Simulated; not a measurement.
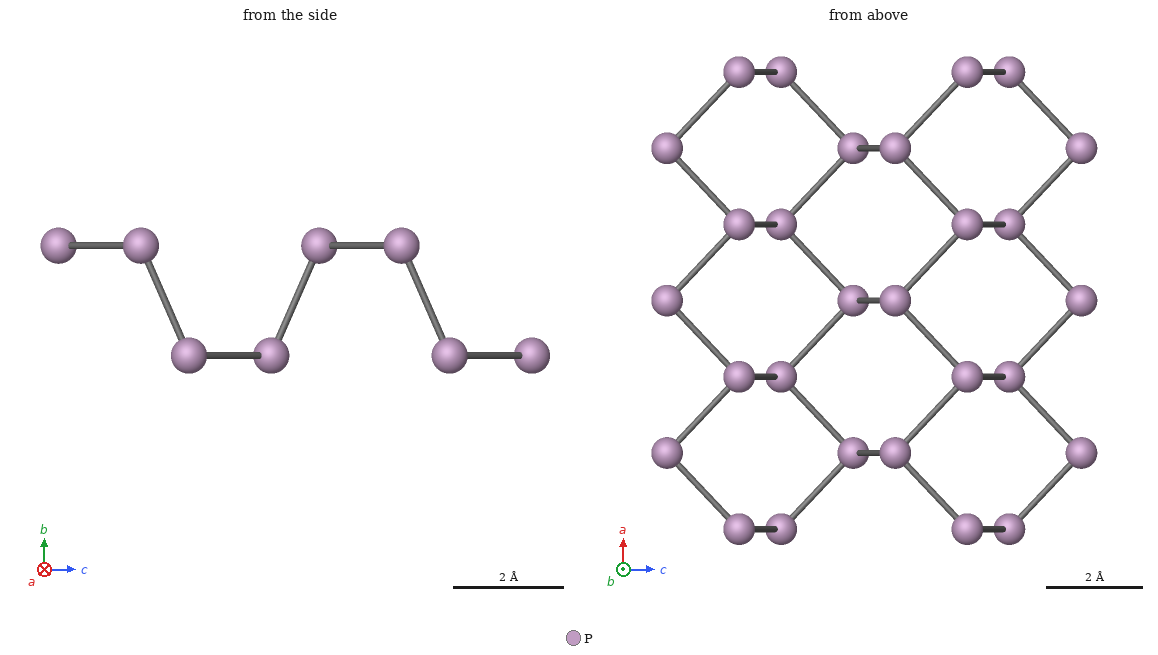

A ball-and-stick picture of a periodic sheet, seen from the side and from above. The surface normal points up in side views; the vacuum is left out. 3×2 cells are drawn in the plane, with atoms at the edges repeated.

The cell holds 4 P.

How thick is it?

About 2.0 Å from the lowest to the highest atom.

What is the order of the atomic planes, starting from the top?

Two planes: P / P.

Give the coordination of the atoms.

P is linked to three P in a trigonal pyramidal arrangement at about 2.2 Å. The contacts within bonding distance build P layers parallel to the surface.

It goes back to a structure listed in the Materials Project. The cell was then strained or its atoms displaced on purpose. It was run through an electronic-structure code as a DFT input.

At this level of theory the run's own cell isn't at rest (forces up to 0.7 eV/Å), so its distances can differ from those at equilibrium, the more so the softer the solid.

Timing: the r2SCAN single point behind this (4 atoms in its input) needed 66 s on one thread of Intel Xeon at 2.5 GHz (Skylake/Cascade Lake), with a peak memory of 1.5 GiB. The host was shared with other jobs. The program was a development build.
